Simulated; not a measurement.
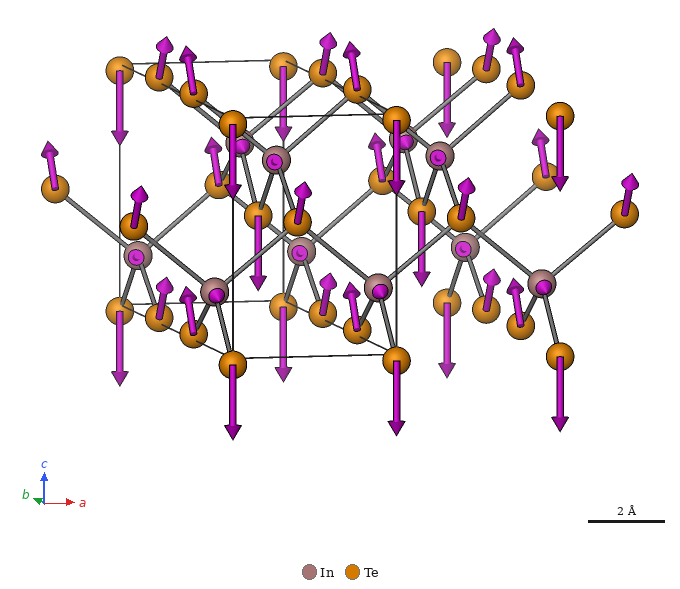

This is a relaxation of a crystal of In2Te3 (set up in Imm2). The starting structure is drawn; purple arrows show the displacements (the part carried along by the change of the cell is left out), magnified 50 times.

A ball-and-stick model of the conventional cell (2 times the calculation's cell), repeated 2 × 1 × 1 with one cell outlined, seen slightly off an axis. Lengths and directions refer to the drawn axes.

The calculation used an electronic-structure code, DFT PBE, scalar-relativistic, plane waves, PAW. (plane-wave cutoff 420 eV; k-point mesh 10 × 10 × 10; occupations gaussian; smearing width 0.01 eV; no spin polarisation; cell and atoms relaxed; force threshold 0.01 eV/Å; at most 80 steps)

Atoms of which element are displaced furthest, and by how much?

Answer. Tellurium: up to 0.041 Å, against 0.012 Å for indium.

What did the optimiser do to the structure, and how much energy did it gain?

Answer. Over 3 accepted moves (4 points after the start) the energy falls by 0.6 meV per atom. Largest force component: 0.058 eV/Å at the start, 0.002 eV/Å at the end. Pressure: 0.02 GPa at the start and 0.00 GPa at the end. At 1 point the geometry stayed and the basis and grid were re-selected for the new cell (energy shift of 0.1 meV per atom at most each time). The largest move relative to the cell is that of a Te atom, 0.041 Å along −c. By element the largest moves are Te 0.041 Å, In 0.012 Å. Cell: a 4.474 → 4.460 Å (−0.3 %), b 13.414 → 13.401 Å (−0.1 %), c 6.449 → 6.397 Å (−0.8 %). Volume −1.2 %. Some distances before and after: In–Te 2.862 → 2.868 Å. The space group stays Imm2 (No. 44).

The PBE cell relaxation behind this (5 atoms in its input) took 93 s of wall time on 4 threads of Intel Xeon Platinum 8559C (Emerald Rapids), with a peak memory of 1.4 GiB. Launch command: `dft run input.yaml --threads 4 --pin off --max-ram 8192MiB --backend cpu --events-out ev --progress --plain --runs-dir out`. The host was shared, so the time is rough. The program was a development build.
